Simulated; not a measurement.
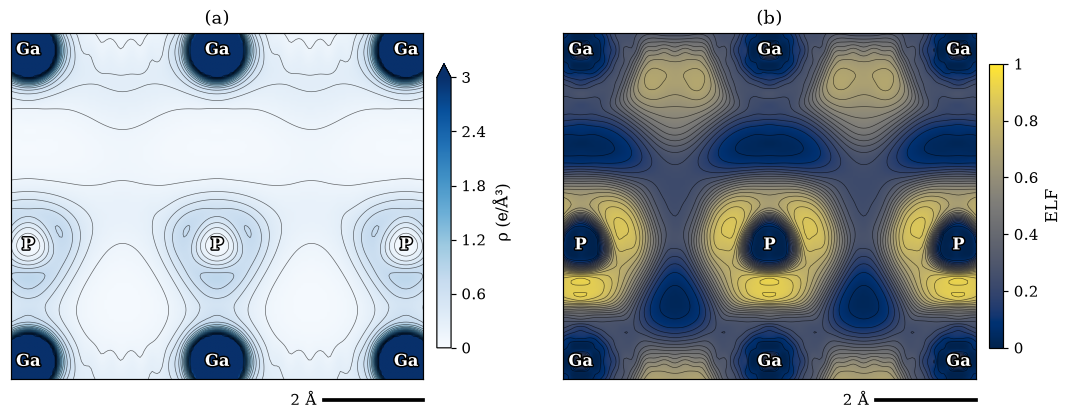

GaP. (a) valence electron density; (b) ELF on the (100) plane of the conventional cell.

Space group P6₃mc; a structure from a database of computed crystals, not necessarily the ambient phase.

The calculation used Kohn-Sham DFT of a periodic cell, LDA, built-in PAW.

**Read the bonding off the picture.**

The plane passes through Ga and P nuclei. Ga–P (2.34 Å): ρ is about 0.54 e/Å³ halfway; the ELF peaks at about 0.90 in the valence shell of P, 0.7 Å from its nucleus, and is about 0.75 at the midpoint. Between the atoms the lowest density in this plane is 0.03 e/Å³.

**Does the calculation make it a metal, or give it a gap?**

It is gapped, with a Kohn–Sham gap of 1.3 eV on the k-point mesh (the band edges may lie off the mesh, which would make the gap smaller).

The LDA cell relaxation behind this (4 atoms in its input) took 14 s of wall time on 2 threads of Intel Xeon at 2.7 GHz, with a peak memory of 0.37 GiB. The host was shared with other jobs. The program was a development build.
